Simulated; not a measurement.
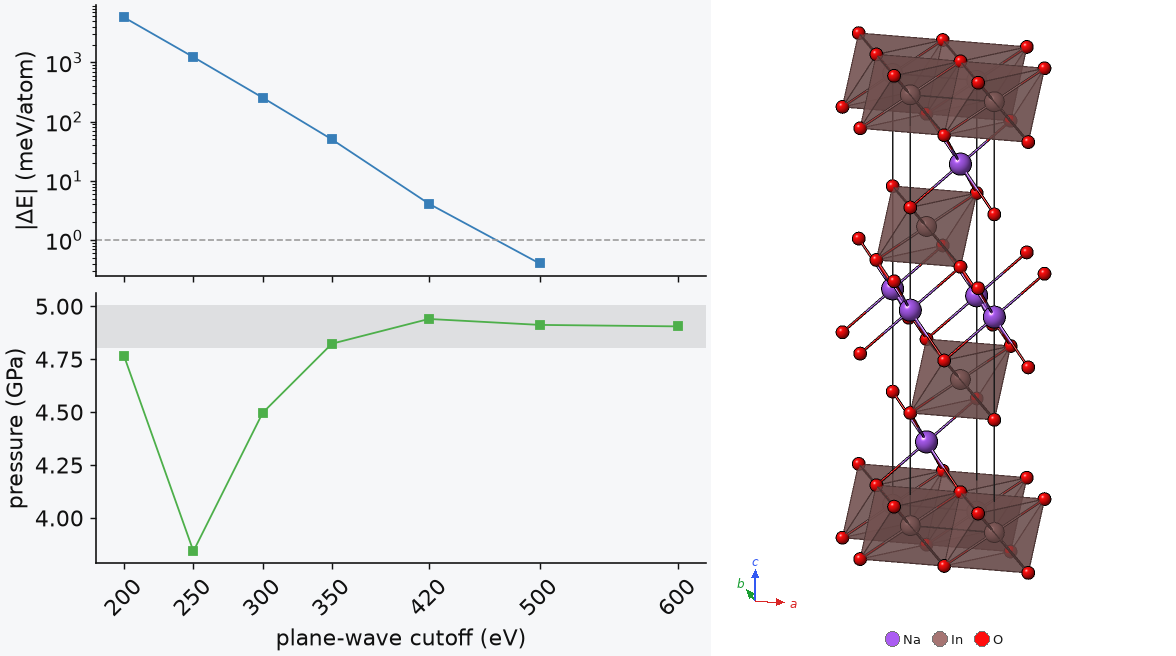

Beside the plot: the structure in its conventional cell.

Scan of the plane-wave cutoff (density cutoff scaled with it).
System: NaInO2 (R-3m, 4 atoms in the cell).
Method: DFT PBE, scalar-relativistic, plane waves, PAW; 12×12×12 k-mesh, Gaussian smearing of 0.02 eV.
ΔE is the free energy less its value at the largest setting, 600 eV.
Dashed lines or grey bands mark the tolerance: 1 meV/atom and 0.1 GPa.
The pressure holds the program's Pulay correction for the finite basis; without it, low cutoffs would be much further off.
The atoms sit off their equilibrium sites.

> From which setting is the free energy converged to 1 meV/atom?

The free energy is within 1 meV/atom of the largest setting's value from 500 eV on. It is off by 5800 meV/atom at 200 eV, 250 meV/atom at 300 eV and 4.1 meV/atom at 420 eV (always above it). The smaller bases give higher energies, which fall towards the limit as the basis grows.

> How does the pressure behave (tolerance 0.1 GPa)?

The pressure is within 0.1 GPa of the largest setting's value from 350 eV on. It is 4.76 GPa at 200 eV, 3.84 GPa at 250 eV, 4.50 GPa at 300 eV and 4.91 GPa at 600 eV.

Run times: 7 timed runs behind this (PBE single point; inputs of 4 atoms) needed 4 to 15 s of wall time each (median 6.6 s), on 2 threads (processor not recorded). The program was a development build.
